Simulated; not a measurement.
# What a change does: geometry relaxation on LuRu2Si2

System: LuRu2Si2 (I4/mmm, 5 atoms in the cell).
Method of run A: DFT, PBE, plane waves, PAW, Ueff = 6 eV on Ru d, no spin polarisation.

The structure derives from an entry of the Crystallography Open Database. Text and figures count atoms from 1; the logs count them from 0 in places.

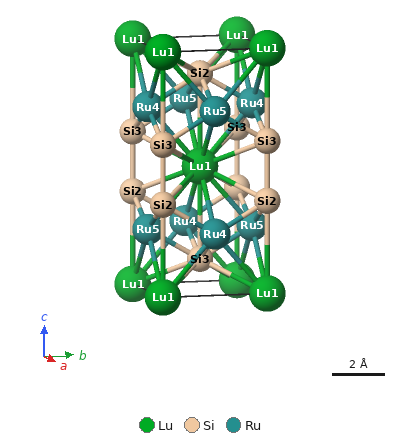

**Figure 1.** The starting structure (ball-and-stick view of the cell 2 times as large as that of the calculation, set on its symmetry axes, seen slightly off an axis; atoms are numbered from 1 in the order of the input).

**Input, run A**
```yaml
crystal:
  lattice:
    - [0.0, 4.194734, 0.0]
    - [4.194734, 0.0, 0.0]
    - [2.097367, 2.097367, -4.775659]
  atoms:
    - { symbol: Lu, position: [0.0, 0.0, 0.0] }
    - { symbol: Si, position: [0.378, 0.378, 0.244] }
    - { symbol: Si, position: [0.622, 0.622, 0.756] }
    - { symbol: Ru, position: [0.75, 0.25, 0.5] }
    - { symbol: Ru, position: [0.25, 0.75, 0.5] }
  symmetry: { tolerance: 0.0003 }
kpoints:
  mp_grid: { grid: [5, 5, 5], shift: [0, 0, 0] }
magnetization:
  spin_polarized: false
scf:
  occupations: { method: fermi_dirac }
hamiltonian:
  pseudopotentials: { kind: paw }
  xc: pbe
  hubbard: { sites: [{ species: Ru, l: d, u_eff: 6.0 }], double_counting: fll }
basis:
  ecutwfc: 420
output:
  forces: true
  stress: true
  eigenvalues: true
  write_density: true
  write_potential: true
  elf: true
  volumetric_format: npy
relax:
  max_steps: 40
  cell: {}
```

Launched with:
```bash
dft run input.yaml --threads 1 --pin off --max-ram 2560MiB --backend cpu --events-out ev --progress --plain --runs-dir out
```

Hardware: 1 thread of an x86-64 CPU, shared host.

**Output, shortened to warnings, some set-up lines, iterations and results (run A)**
```
Basis set: ecut = 420 eV, 1635 PW (Γ), exchange–correlation on 60×60×80 points (8 copies of the dense FFT grid, shifted against one another)
Symmetry: 16 space group operations
k-points: 18 of 125
Initial density: superposition of atomic densities (chi_scale 0.1, normalization cell, long waves kept (reshape's long-wave potential 0.00 eV rms))
[...]
SCF iter   1: F=—  HF=-27759.622031 eV  |F-HF|=—  |Δ(HF+E_count)|=         —  Δρ=1.57e-1  dr2=3.63e1  ethr=3.10e-3  ⟨swp⟩=7.0  Hψ=3021  notcnv=0
SCF iter   2: F=—  HF=-27754.405903 eV  |F-HF|=—  |Δ(HF+E_count)|=    5.22e0  Δρ=3.54e-2  dr2=9.56e-1  ethr=3.10e-3  ⟨swp⟩=5.2  Hψ=2185  notcnv=0
SCF iter   3: F=—  HF=-27754.777480 eV  |F-HF|=—  |Δ(HF+E_count)|=   3.72e-1  Δρ=2.56e-2  dr2=5.08e-1  ethr=1.47e-3  ⟨swp⟩=2.9  Hψ=1498  notcnv=0  defer=1
SCF iter   4: F=—  HF=-27755.137183 eV  |F-HF|=—  |Δ(HF+E_count)|=   3.60e-1  Δρ=1.48e-2  dr2=2.04e-1  ethr=7.82e-4  ⟨swp⟩=3.9  Hψ=1773  notcnv=0  defer=1
SCF iter   5: F=—  HF=-27755.040580 eV  |F-HF|=—  |Δ(HF+E_count)|=   9.66e-2  Δρ=5.59e-3  dr2=2.27e-2  ethr=3.14e-4  ⟨swp⟩=3.1  Hψ=1865  notcnv=0  defer=1
[... 45 lines ...]
SCF iter   5: F=—  HF=-27755.353746 eV  |F-HF|=—  |Δ(HF+E_count)|=   2.97e-9  Δρ=1.30e-6  dr2=7.14e-10  ethr=5.39e-12  ⟨swp⟩=2.3  Hψ=1297  notcnv=0
SCF iter   6: F=—  HF=-27755.353746 eV  |F-HF|=—  |Δ(HF+E_count)|=  3.75e-10  Δρ=3.08e-7  dr2=7.51e-11  ethr=1.10e-12  ⟨swp⟩=2.8  Hψ=1300  notcnv=0
SCF iter   7: F=-27755.353746 eV  HF=-27755.353746 eV  |F-HF|=7.28e-12  |Δ(HF+E_count)|=  1.09e-11  Δρ=1.02e-7  dr2=1.17e-11  ethr=1.00e-12  ⟨swp⟩=9.1  Hψ=5152  notcnv=0
SCF 6 converged in 7 iterations: F = -27755.353746 eV  dr2 = 1.17e-11
relax step   6: F+E_penalty+E_count = -27755.35374577 eV  Δ(F+E_penalty+E_count) = +6.979e-4 eV  max|allowed force component| = 5.182e-4 eV/Å  Δτ_max = 0.0000 Å  P = +0.006 …
basis re-selected at this cell: Δ(F+E_penalty+E_count) = +6.979e-4 eV, ΔP = +0.004 GPa vs the last step (what re-selecting the basis moved, of the pressure what is left beyond the Pulay correction that the steps carried, after the strain that the cell walked since its last selection, with what the …
SCF converged after 7 iterations
Free energy (F): -27755.353746 eV
Harris-Foulkes:  -27755.353746 eV  (|F-HF|=7.28e-12)
Internal energy: -27755.283235 eV  (E = F + TS)
E sigma→0 (E₀):  -27755.318490 eV
Entropy (-TS):   -0.070511 eV (-14.102 meV/atom)
Fermi energy:    15.675154 eV
--- Per-component energies (eV) ---
  E_band       = -192.130194
  E_kinetic    = 1546.513054
  E_local      = -10477.057680  (includes V_loc(G=0)·N_el)
  E_nonlocal   = 1318.623915
  E_hartree    = 4191.999691
  E_xc         = -715.452288
  E_vxc        = -837.938174  (∫ρ·V_xc dr)
  E_hubbard    = 9.775252  (on-site DFT+U / exact-exchange correction)
  E_vhub       = -27.296458  (the Hubbard potential's part of the band-sum identity)
  E_paw        = -15323.888909  (= ΣΔE_a)
  E_vpaw       = -98.973761  (= ΣTr[D̂ρ^β])
  E_aug_tail   = -0.000278  (compensation charges beyond the density's cutoff)
  E_ewald      = -8305.795993
  E_smearing   = -0.070511  (= −TS)
  E_closure    = 0.000000  (closes the sum)
  Σ components = -27755.353746   (vs F -27755.353746, Δ=0.00e0)
--- Forces (eV/Å), atoms counted from 1 ---
  atom   1  Lu    -0.00000000     0.00000000     0.00000000
  atom   2  Si     0.00000000     0.00000000    -0.00051817
  atom   3  Si     0.00000000     0.00000000     0.00051817
  atom   4  Ru     0.00000000     0.00000000     0.00000000
  atom   5  Ru     0.00000000     0.00000000     0.00000000
  max |Σ_I F_I| component: 4.17e-17 eV/Å
--- Stress (GPa, compression-positive) ---
        0.011339       0.000000       0.000000
        0.000000       0.011339       0.000000
        0.000000       0.000000      -0.006164
  P = ⅓ Tr σ = 0.0055 GPa (0.055 kbar)
Occupation matrices written to [file]
--- Relaxed structure (5 steps of the walk, 5 accepted, 1 SCFs on fresh bases) ---
  F+E_penalty+E_count = -27755.35374577 eV   max|allowed force component| = 5.182e-4 eV/Å   (the final SCF, on the basis selected at the relaxed cell)
  cell:  # Å, volume = 81.4990 Å³
    - [0.0, 4.201957954380386, 0.0]
    - [4.201957954380386, 0.0, 0.0]
[...]
```

For run B the input was changed thus:
```diff
-  hubbard: { sites: [{ species: Ru, l: d, u_eff: 6.0 }], double_counting: fll }
```

How does run B compare with run A?

The total energies belong to different models, so their difference says nothing on which is more stable or more accurate. The volume per atom goes from 16.30 to 16.37 Å³. The SCF takes 36 iterations over all geometry steps against 43. The two runs start from different initial densities, which also moves the count.

**Output, shortened to warnings, some set-up lines, iterations and results (run B)**
```
Basis set: ecut = 420 eV, 1635 PW (Γ), exchange–correlation on 60×60×80 points (8 copies of the dense FFT grid, shifted against one another)
Symmetry: 16 space group operations
k-points: 18 of 125
Initial density: superposition of atomic densities (neutral atoms: chi_scale 0, normalization atom), corrected by the library's trained network
[...]
SCF iter   1: F=—  HF=-27765.593628 eV  |F-HF|=—  |Δ(HF+E_count)|=         —  Δρ=4.04e-3  dr2=6.95e-3  ethr=1.77e-3  ⟨swp⟩=7.3  Hψ=3292  notcnv=0
SCF iter   2: F=—  HF=-27765.589252 eV  |F-HF|=—  |Δ(HF+E_count)|=   4.38e-3  Δρ=1.85e-3  dr2=2.12e-3  ethr=1.07e-5  ⟨swp⟩=3.2  Hψ=1847  notcnv=0
SCF iter   3: F=—  HF=-27765.589221 eV  |F-HF|=—  |Δ(HF+E_count)|=   3.08e-5  Δρ=8.41e-4  dr2=4.78e-4  ethr=3.27e-6  ⟨swp⟩=2.3  Hψ=1270  notcnv=0
SCF iter   4: F=—  HF=-27765.588669 eV  |F-HF|=—  |Δ(HF+E_count)|=   5.52e-4  Δρ=3.61e-4  dr2=1.30e-4  ethr=7.35e-7  ⟨swp⟩=3.0  Hψ=1437  notcnv=0
SCF iter   5: F=—  HF=-27765.588647 eV  |F-HF|=—  |Δ(HF+E_count)|=   2.20e-5  Δρ=1.35e-4  dr2=2.53e-5  ethr=2.00e-7  ⟨swp⟩=2.2  Hψ=1129  notcnv=0
[... 36 lines ...]
SCF iter   4: F=—  HF=-27765.743220 eV  |F-HF|=—  |Δ(HF+E_count)|=   1.94e-8  Δρ=8.84e-6  dr2=1.01e-8  ethr=7.46e-11  ⟨swp⟩=2.1  Hψ=1208  notcnv=0
SCF iter   5: F=—  HF=-27765.743221 eV  |F-HF|=—  |Δ(HF+E_count)|=   6.52e-9  Δρ=2.39e-6  dr2=8.45e-10  ethr=1.56e-11  ⟨swp⟩=2.1  Hψ=1297  notcnv=0
SCF iter   6: F=-27765.743221 eV  HF=-27765.743221 eV  |F-HF|=2.18e-11  |Δ(HF+E_count)|=  5.97e-10  Δρ=4.08e-7  dr2=4.24e-11  ethr=1.00e-12  ⟨swp⟩=8.2  Hψ=5609  notcnv=0
SCF 5 converged in 6 iterations: F = -27765.743221 eV  dr2 = 4.24e-11
relax step   5: F+E_penalty+E_count = -27765.74322050 eV  Δ(F+E_penalty+E_count) = +7.410e-4 eV  max|allowed force component| = 1.288e-3 eV/Å  Δτ_max = 0.0000 Å  P = -0.008 …
basis re-selected at this cell: Δ(F+E_penalty+E_count) = +7.410e-4 eV, ΔP = +0.002 GPa vs the last step (what re-selecting the basis moved, of the pressure what is left beyond the Pulay correction that the steps carried, after the strain that the cell walked since its last selection, with what the …
SCF converged after 6 iterations
Free energy (F): -27765.743221 eV
Harris-Foulkes:  -27765.743221 eV  (|F-HF|=2.18e-11)
Internal energy: -27765.663730 eV  (E = F + TS)
E sigma→0 (E₀):  -27765.703475 eV
Entropy (-TS):   -0.079490 eV (-15.898 meV/atom)
Fermi energy:    15.932864 eV
--- Per-component energies (eV) ---
  E_band       = -188.863814
  E_kinetic    = 1538.103884
  E_local      = -10440.975361  (includes V_loc(G=0)·N_el)
  E_nonlocal   = 1314.342396
  E_hartree    = 4165.886397
  E_xc         = -714.258017
  E_vxc        = -836.347468  (∫ρ·V_xc dr)
  E_paw        = -15321.627779  (= ΣΔE_a)
  E_vpaw       = -95.759522  (= ΣTr[D̂ρ^β])
  E_aug_tail   = -0.000271  (compensation charges beyond the density's cutoff)
  E_ewald      = -8307.134979
  E_smearing   = -0.079490  (= −TS)
  E_closure    = 0.000000  (closes the sum)
  Σ components = -27765.743221   (vs F -27765.743221, Δ=0.00e0)
--- Forces (eV/Å), atoms counted from 1 ---
  atom   1  Lu     0.00000000     0.00000000     0.00000000
  atom   2  Si     0.00000000     0.00000000    -0.00128807
  atom   3  Si     0.00000000     0.00000000     0.00128807
  atom   4  Ru     0.00000000     0.00000000     0.00000000
  atom   5  Ru     0.00000000     0.00000000     0.00000000
  max |Σ_I F_I| component: 1.26e-29 eV/Å
--- Stress (GPa, compression-positive) ---
       -0.008236       0.000000       0.000000
        0.000000      -0.008236       0.000000
        0.000000       0.000000      -0.006041
  P = ⅓ Tr σ = -0.0075 GPa (-0.075 kbar)
--- Relaxed structure (4 steps of the walk, 4 accepted, 1 SCFs on fresh bases) ---
  F+E_penalty+E_count = -27765.74322050 eV   max|allowed force component| = 1.288e-3 eV/Å   (the final SCF, on the basis selected at the relaxed cell)
  cell:  # Å, volume = 81.8369 Å³
    - [0.0, 4.149031631084111, 0.0]
    - [4.149031631084111, 0.0, 0.0]
    - [2.0745158155420556, 2.0745158155420556, -4.75396053223283]
  atoms:
    - { symbol: Lu, position: [2.066086848353808e-35, 6.083477942375101e-35, 0.0] }
[...]
```

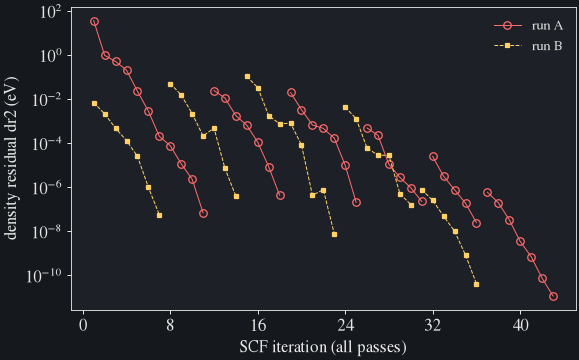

**Figure 2.** Convergence of the two runs: density residual dr2 against the SCF iteration. A break in a curve parts two SCF passes. Run A takes 43 iterations in all, and run B takes 36.

**The two runs side by side**

```csv
quantity,run A,run B
outcome,converged,converged
free energy per atom (eV),−5551.0707,−5553.1486
"energy per atom, smearing taken to zero (eV)",−5551.0637,−5553.1407
pressure (GPa),0.01,−0.01
volume per atom (Å³),16.30,16.37
largest force (eV/Å),0.001,0.001
SCF iterations,43,36
irreducible k-points,18,18
wall time (shared host),24 s,26 s
```
